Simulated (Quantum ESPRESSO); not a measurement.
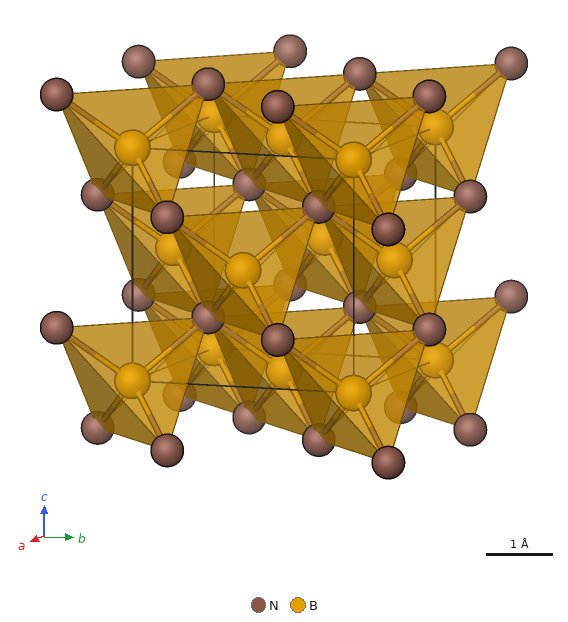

The input geometry (polyhedral view of the cell 4 times as large as that of the calculation, set on its symmetry axes, seen slightly off an axis; polyhedra are completed across the faces of the cell). An atom can appear more than once, as a periodic image.

**Electronic-structure run of BN (part 1 of 3)**

The run: band-structure run of BN (F-43m, 2 atoms in the cell). Method and program: Kohn-Sham DFT of a periodic cell, rev-vdW-DF2, PseudoDojo 0.4.1 SR PBE standard, no spin polarisation (Quantum ESPRESSO 7.5).

The structure derives from a Materials Project entry.

The program's output
```
This program is part of the open-source Quantum ESPRESSO suite
     for quantum simulation of materials; please cite
         "P. Giannozzi et al., J. Phys.:Condens. Matter 21 395502 (2009);
         "P. Giannozzi et al., J. Phys.:Condens. Matter 29 465901 (2017);
         "P. Giannozzi et al., J. Chem. Phys. 152 154105 (2020);
          URL
     in publications or presentations arising from this work. More details at

     IMPORTANT: XC functional enforced from input :
     Exchange-correlation= VDW-DF2-B86R
                           (   1   4  26   0   2   0   0)
     Any further DFT definition will be discarded
     Please, verify this is what you really want

     Message from routine setup:
     using ibrav=0 with symmetry is DISCOURAGED, use correct ibrav instead

     G-vector sticks info
     --------------------
     sticks:   dense  smooth     PW     G-vecs:    dense   smooth      PW
     Sum         547     547    163                 8363     8363    1459

     Using Slab Decomposition

     bravais-lattice index     =            0
     lattice parameter (alat)  =       4.8452  a.u.
     unit-cell volume          =      80.4305 (a.u.)^3
     number of atoms/cell      =            2
     number of atomic types    =            2
     number of electrons       =         8.00
     number of Kohn-Sham states=            9
     kinetic-energy cutoff     =      84.0000  Ry
     charge density cutoff     =     336.0000  Ry
     scf convergence threshold =      4.0E-10
     mixing beta               =       0.5000
     number of iterations used =            8  plain     mixing
     Exchange-correlation= VDW-DF2-B86R
                           (   1   4  26   0   2   0   0)

     celldm(1)=   4.845202  celldm(2)=   0.000000  celldm(3)=   0.000000
     celldm(4)=   0.000000  celldm(5)=   0.000000  celldm(6)=   0.000000

     crystal axes: (cart. coord. in units of alat)
               a(1) = (   0.000000   0.707107   0.707107 )
               a(2) = (   0.707107   0.000000   0.707107 )
               a(3) = (   0.707107   0.707107   0.000000 )

     reciprocal axes: (cart. coord. in units 2 pi/alat)
               b(1) = ( -0.707107  0.707107  0.707107 )
               b(2) = (  0.707107 -0.707107  0.707107 )
               b(3) = (  0.707107  0.707107 -0.707107 )

     PseudoPot. # 1 for N  read from file:
     N.upf
     Pseudo is Norm-conserving + core correction, Zval =  5.0
     Generated using ONCVPSP code by D. R. Hamann
     Using radial grid of 1058 points,  4 beta functions with:
                l(1) =   0
                l(2) =   0
                l(3) =   1
                l(4) =   1

     PseudoPot. # 2 for B  read from file:
     B.upf
     Pseudo is Norm-conserving + core correction, Zval =  3.0
     Generated using ONCVPSP code by D. R. Hamann
     Using radial grid of 1534 points,  4 beta functions with:
                l(1) =   0
                l(2) =   0
                l(3) =   1
                l(4) =   1

     atomic species   valence    mass     pseudopotential
     N                 5.00    14.00700     N ( 1.00)
     B                 3.00    10.81000     B ( 1.00)

     24 Sym. Ops. (no inversion) found

   Cartesian axes

     site n.     atom                  positions (alat units)
         1        N      tau(   1) = (   0.3535534   0.3535534   0.3535534  )
         2        B      tau(   2) = (   0.0000000   0.0000000   0.0000000  )

     number of k points=    84  Fermi-Dirac smearing, width (Ry)=  0.0037
                       cart. coord. in units 2pi/alat
        k(    1) = (   0.0000000   0.0000000   0.0000000), wk =   0.0009103
        k(    2) = (   0.0543928   0.0543928  -0.0543928), wk =   0.0072827
        k(    3) = (   0.1087857   0.1087857  -0.1087857), wk =   0.0072827
        k(    4) = (   0.1631785   0.1631785  -0.1631785), wk =   0.0072827
        k(    5) = (   0.2175713   0.2175713  -0.2175713), wk =   0.0072827
        k(    6) = (   0.2719641   0.2719641  -0.2719641), wk =   0.0072827
        k(    7) = (   0.3263570   0.3263570  -0.3263570), wk =   0.0072827
        k(    8) = (   0.1087857  -0.0000000   0.0000000), wk =   0.0054620
        k(    9) = (   0.1631785   0.0543928  -0.0543928), wk =   0.0218480
        k(   10) = (   0.2175713   0.1087857  -0.1087857), wk =   0.0218480
        k(   11) = (   0.2719641   0.1631785  -0.1631785), wk =   0.0218480
        k(   12) = (   0.3263570   0.2175713  -0.2175713), wk =   0.0218480
        k(   13) = (   0.3807498   0.2719641  -0.2719641), wk =   0.0218480
        k(   14) = (  -0.2719641  -0.3807498   0.3807498), wk =   0.0218480
        k(   15) = (  -0.2175713  -0.3263570   0.3263570), wk =   0.0218480
        k(   16) = (  -0.1631785  -0.2719641   0.2719641), wk =   0.0218480
        k(   17) = (  -0.1087857  -0.2175713   0.2175713), wk =   0.0218480
        k(   18) = (  -0.0543928  -0.1631785   0.1631785), wk =   0.0218480
        k(   19) = (   0.0000000  -0.1087857   0.1087857), wk =   0.0109240
        k(   20) = (   0.2175713  -0.0000000   0.0000000), wk =   0.0054620
        k(   21) = (   0.2719641   0.0543928  -0.0543928), wk =   0.0218480
        k(   22) = (   0.3263570   0.1087857  -0.1087857), wk =   0.0218480
        k(   23) = (   0.3807498   0.1631785  -0.1631785), wk =   0.0218480
        k(   24) = (   0.4351426   0.2175713  -0.2175713), wk =   0.0218480
        k(   25) = (  -0.2175713  -0.4351426   0.4351426), wk =   0.0218480
        k(   26) = (  -0.1631785  -0.3807498   0.3807498), wk =   0.0218480
        k(   27) = (  -0.1087857  -0.3263570   0.3263570), wk =   0.0218480
        k(   28) = (  -0.0543928  -0.2719641   0.2719641), wk =   0.0218480
        k(   29) = (   0.0000000  -0.2175713   0.2175713), wk =   0.0109240
        k(   30) = (   0.3263570   0.0000000  -0.0000000), wk =   0.0054620
        k(   31) = (   0.3807498   0.0543928  -0.0543928), wk =   0.0218480
        k(   32) = (   0.4351426   0.1087857  -0.1087857), wk =   0.0218480
        k(   33) = (   0.4895355   0.1631785  -0.1631785), wk =   0.0218480
        k(   34) = (  -0.1631785  -0.4895355   0.4895355), wk =   0.0218480
        k(   35) = (  -0.1087857  -0.4351426   0.4351426), wk =   0.0218480
        k(   36) = (  -0.0543928  -0.3807498   0.3807498), wk =   0.0218480
        k(   37) = (   0.0000000  -0.3263570   0.3263570), wk =   0.0109240
        k(   38) = (   0.4351426  -0.0000000   0.0000000), wk =   0.0054620
        k(   39) = (   0.4895355   0.0543928  -0.0543928), wk =   0.0218480
        k(   40) = (   0.5439283   0.1087857  -0.1087857), wk =   0.0218480
        k(   41) = (  -0.1087857  -0.5439283   0.5439283), wk =   0.0218480
        k(   42) = (  -0.0543928  -0.4895355   0.4895355), wk =   0.0218480
        k(   43) = (   0.0000000  -0.4351426   0.4351426), wk =   0.0109240
        k(   44) = (   0.5439283  -0.0000000   0.0000000), wk =   0.0054620
        k(   45) = (   0.5983211   0.0543928  -0.0543928), wk =   0.0218480
        k(   46) = (  -0.0543928  -0.5983211   0.5983211), wk =   0.0218480
        k(   47) = (   0.0000000  -0.5439283   0.5439283), wk =   0.0109240
        k(   48) = (   0.6527140   0.0000000  -0.0000000), wk =   0.0054620
        k(   49) = (  -0.0000000  -0.6527140   0.6527140), wk =   0.0109240
        k(   50) = (   0.2175713   0.1087857  -0.0000000), wk =   0.0218480
        k(   51) = (   0.2719641   0.1631785  -0.0543928), wk =   0.0436959
        k(   52) = (   0.3263570   0.2175713  -0.1087857), wk =   0.0436959
        k(   53) = (   0.3807498   0.2719641  -0.1631785), wk =   0.0436959
        k(   54) = (  -0.2719641  -0.3807498   0.4895355), wk =   0.0436959
        k(   55) = (   0.3263570   0.1087857  -0.0000000), wk =   0.0218480
        k(   56) = (   0.3807498   0.1631785  -0.0543928), wk =   0.0436959
        k(   57) = (   0.4351426   0.2175713  -0.1087857), wk =   0.0436959
        k(   58) = (  -0.2175713  -0.4351426   0.5439283), wk =   0.0436959
        k(   59) = (  -0.1631785  -0.3807498   0.4895355), wk =   0.0436959
        k(   60) = (  -0.1087857  -0.3263570   0.4351426), wk =   0.0436959
        k(   61) = (  -0.0543928  -0.2719641   0.3807498), wk =   0.0436959
        k(   62) = (   0.0000000  -0.2175713   0.3263570), wk =   0.0218480
        k(   63) = (   0.4351426   0.1087857   0.0000000), wk =   0.0218480
        k(   64) = (   0.4895355   0.1631785  -0.0543928), wk =   0.0436959
        k(   65) = (  -0.1631785  -0.4895355   0.5983211), wk =   0.0436959
        k(   66) = (  -0.1087857  -0.4351426   0.5439283), wk =   0.0436959
        k(   67) = (  -0.0543928  -0.3807498   0.4895355), wk =   0.0436959
        k(   68) = (   0.0000000  -0.3263570   0.4351426), wk =   0.0218480
        k(   69) = (   0.5439283   0.1087857   0.0000000), wk =   0.0218480
        k(   70) = (  -0.1087857  -0.5439283   0.6527140), wk =   0.0436959
        k(   71) = (  -0.0543928  -0.4895355   0.5983211), wk =   0.0436959
        k(   72) = (   0.0000000  -0.4351426   0.5439283), wk =   0.0218480
        k(   73) = (  -0.0543928  -0.5983211   0.7071068), wk =   0.0218480
        k(   74) = (   0.0000000  -0.5439283   0.6527140), wk =   0.0218480
        k(   75) = (   0.4351426   0.2175713  -0.0000000), wk =   0.0218480
        k(   76) = (  -0.2175713  -0.4351426   0.6527140), wk =   0.0436959
        k(   77) = (  -0.1631785  -0.3807498   0.5983211), wk =   0.0436959
        k(   78) = (  -0.1631785  -0.4895355   0.7071068), wk =   0.0218480
        k(   79) = (  -0.1087857  -0.4351426   0.6527140), wk =   0.0436959
        k(   80) = (  -0.0543928  -0.3807498   0.5983211), wk =   0.0436959
        k(   81) = (   0.0000000  -0.3263570   0.5439283), wk =   0.0218480
        k(   82) = (  -0.0543928  -0.4895355   0.7071068), wk =   0.0218480
        k(   83) = (   0.0000000  -0.4351426   0.6527140), wk =   0.0218480
        k(   84) = (  -0.0543928  -0.3807498   0.7071068), wk =   0.0218480

     Dense  grid:     8363 G-vectors     FFT dimensions: (  30,  30,  30)

     Initial potential from superposition of free atoms

     starting charge       7.9997, renormalised to       8.0000

     %%%%%%%%%%%%%%%%%%%%%%%%%%%%%%%%%%%%%%%%%%%%%%%%%%%%%%%%%%%%%%%%%%%%%%%%
     %                                                                      %
     % You are using vdW-DF, which was implemented by the Thonhauser group. %
     % Please cite the following two papers that made this development      %
     % possible and the two reviews that describe the various versions:     %
     %                                                                      %
     %   T. Thonhauser et al., PRL 115, 136402 (2015).                      %
     %   T. Thonhauser et al., PRB 76, 125112 (2007).                       %
     %   K. Berland et al., Rep. Prog. Phys. 78, 066501 (2015).             %
     %   D.C. Langreth et al., J. Phys.: Condens. Matter 21, 084203 (2009). %
     %                                                                      %
     % If you are calculating stress with vdW-DF, please also cite:         %
     %                                                                      %
     %   R. Sabatini et al., J. Phys.: Condens. Matter 24, 424209 (2012).   %
     %                                                                      %
     %%%%%%%%%%%%%%%%%%%%%%%%%%%%%%%%%%%%%%%%%%%%%%%%%%%%%%%%%%%%%%%%%%%%%%%%

     %%%%%%%%%%%%%%%%%%%%%%%%%%%%%%%%%%%%%%%%%%%%%%%%%%%%%%%%%%%%%%%%%%%%%%%%
     %                                                                      %
     %  vdW-DF NEWS:                                                        %
     %                                                                      %
     %  * vdW-DF3 is now available. DOI: 10.1021/acs.jctc.0c00471           %
     %    use with input_dft = 'vdW-DF3-opt1' or 'vdW-DF3-opt2'             %
     %                                                                      %
     %  * Unscreened and range-separated hybrid vdW-DF-cx functionals       %
     %    DOI: 10.1063/1.4986522 and 10.1088/1361-648X/ac2ad2               %
     %    use with input_dft = 'vdW-DF-cx0'    and 'vdW-DF-ahcx'            %
     %  * Unscreened and range-separated hybrid vdW-DF2-b86r functionals    %
     %    DOI: 10.1063/1.4986522 and DOI: 10.1103/PhysRevX.12.041003        %
     %    use with input_dft = 'vdW-DF2-br0' and 'vdW-DF2-ahbr'             %
     %                                                                      %
     %%%%%%%%%%%%%%%%%%%%%%%%%%%%%%%%%%%%%%%%%%%%%%%%%%%%%%%%%%%%%%%%%%%%%%%%

     Starting wfcs are    8 randomized atomic wfcs +    1 random wfcs

     Self-consistent Calculation

     iteration #  1     ecut=    84.00 Ry     beta= 0.50
     Davidson diagonalization with overlap
     ethr =  1.00E-02,  avg # of iterations =  5.2

     total energy              =     -26.81643242 Ry
     estimated scf accuracy    <       0.21791497 Ry

     iteration #  2     ecut=    84.00 Ry     beta= 0.50
     Davidson diagonalization with overlap
     ethr =  2.72E-03,  avg # of iterations =  1.1

     total energy              =     -26.85578255 Ry
     estimated scf accuracy    <       0.02147165 Ry

     iteration #  3     ecut=    84.00 Ry     beta= 0.50
     Davidson diagonalization with overlap
     ethr =  2.68E-04,  avg # of iterations =  1.0

     total energy              =     -26.85750617 Ry
     estimated scf accuracy    <       0.00331135 Ry

     iteration #  4     ecut=    84.00 Ry     beta= 0.50
     Davidson diagonalization with overlap
     ethr =  4.14E-05,  avg # of iterations =  1.4

     total energy              =     -26.85767053 Ry
     estimated scf accuracy    <       0.00005162 Ry

     iteration #  5     ecut=    84.00 Ry     beta= 0.50
     Davidson diagonalization with overlap
     ethr =  6.45E-07,  avg # of iterations =  3.2

     total energy              =     -26.85768088 Ry
     estimated scf accuracy    <       0.00000685 Ry

     iteration #  6     ecut=    84.00 Ry     beta= 0.50
     Davidson diagonalization with overlap
     ethr =  8.56E-08,  avg # of iterations =  1.0

     total energy              =     -26.85768203 Ry
     estimated scf accuracy    <          7.5E-09 Ry

     iteration #  7     ecut=    84.00 Ry     beta= 0.50
     Davidson diagonalization with overlap
     ethr =  9.39E-11,  avg # of iterations =  3.6

     total energy              =     -26.85768205 Ry
     estimated scf accuracy    <       0.00000001 Ry
```

The rev-vdW-DF2 band structure behind this (2 atoms in its input) needed 4.8 min of wall time on one thread of Intel Xeon 6985P-C (Granite Rapids). The host was shared, so the time is rough.
